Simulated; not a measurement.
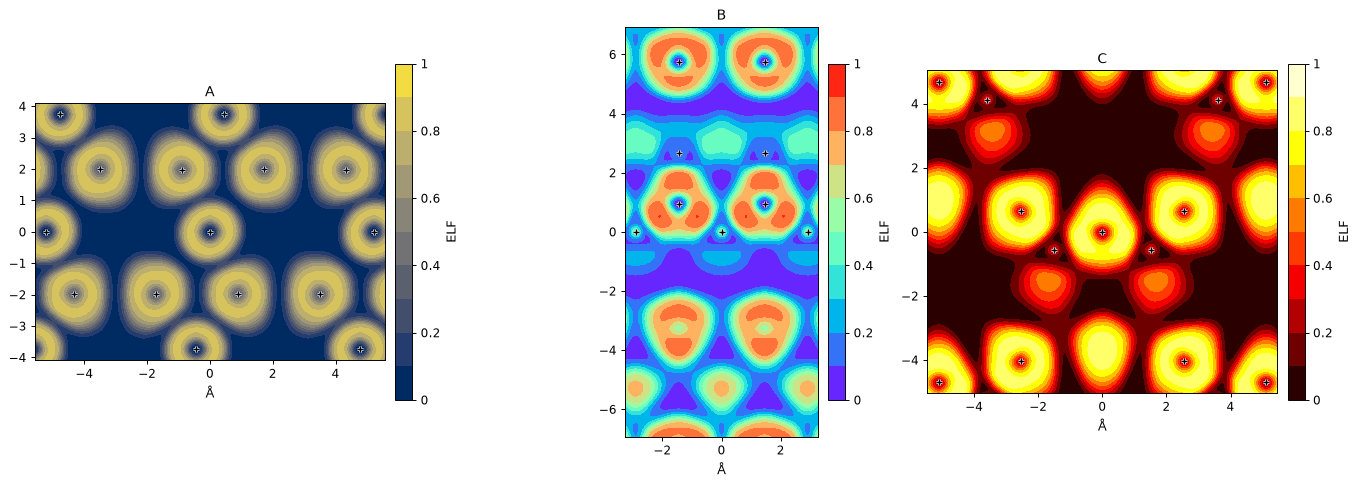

The ELF of 3 systems, each on a plane through atoms (crosses mark nuclei in the plane).

Theory: DFT, PBE, plane-wave PAW, default files, scalar-relativistic, frozen cores.

System 1: Si3N4, the (110) plane of the conventional cell. Space group P6₃/m; computed pressure about 6 GPa in this cell.

```
Si N
1.0
     7.60150    0.00000    0.00000
    -3.80075    6.58309    0.00000
     0.00000    0.00000    2.90610
Si N
6 8
Direct
  0.76848 0.17458 0.25000
  0.59390 0.76848 0.75000
  0.82542 0.59390 0.25000
  0.23152 0.82542 0.75000
  0.40610 0.23152 0.25000
  0.17458 0.40610 0.75000
  0.03051 0.33030 0.25000
  0.70021 0.03051 0.75000
  0.66970 0.70021 0.25000
  0.96949 0.66970 0.75000
  0.29979 0.96949 0.25000
  0.33030 0.29979 0.75000
  0.66667 0.33333 0.25000
  0.33333 0.66667 0.75000
```

System 2: ZrO2, the (011) plane of the calculation cell. Space group P2₁/c; computed pressure about −9 GPa in this cell.

System 3: SiO2, the (011) plane of the conventional cell. Space group Ima2; not relaxed (largest force 0.4 eV/Å); computed pressure about 3 GPa in this cell.

```
CELL_PARAMETERS angstrom
-10.21700 0.00000 0.00000
0.00000 7.95790 0.00000
0.00000 0.00000 -4.95650
ATOMIC_POSITIONS crystal
Si 0.89817 0.35660 0.50000
Si 0.39817 0.85660 0.00000
Si 0.60183 0.14340 0.00000
Si 0.10183 0.64340 0.50000
Si 0.60183 0.35660 0.50000
Si 0.10183 0.85660 0.00000
Si 0.89817 0.14340 0.00000
Si 0.39817 0.64340 0.50000
O 0.92067 0.19059 0.31523
O 0.42067 0.69059 0.81523
O 0.57933 0.30941 0.81523
O 0.07933 0.80941 0.31523
O 0.57933 0.19059 0.31523
O 0.07933 0.69059 0.81523
O 0.92067 0.30941 0.81523
O 0.42067 0.80941 0.31523
O 0.75000 0.42453 0.45843
O 0.25000 0.92453 0.95843
O 0.75000 0.07547 0.95843
O 0.25000 0.57547 0.45843
O 0.50000 0.00000 0.90569
O 0.00000 0.50000 0.40569
O 0.00000 0.00000 0.90569
O 0.50000 0.50000 0.40569
```

> Which map belongs to which system?

Panel A is system 2, ZrO2: the plane holds Zr and O. Zr–O (2.17 Å): the ELF peaks at about 0.85 in the valence shell of O, 0.6 Å from its nucleus, and drops to about 0.20 between the two atoms (no shared electron pair shows on this line). Panel B is system 1, Si3N4: the plane holds Si and N. Si–N (1.74 Å): the ELF peaks at about 0.90 between the atoms: a polar covalent bond. Panel C is system 3, SiO2: the plane holds Si and O. Si–O (1.61 Å): the ELF peaks at about 0.85 between the atoms; a polar covalent bond.

Time and hardware: 3 timed runs behind this (inputs of 12 to 14 atoms) took 4.1 to 22 s of wall time each, on one thread of AMD EPYC 9R45 (Zen 5). Launch command: `dft run input.yaml --threads 1 --pin off --max-ram 3072MiB --backend cpu --events-out ev --progress --plain --runs-dir out`. The hosts were shared with other jobs. The program was a development build.
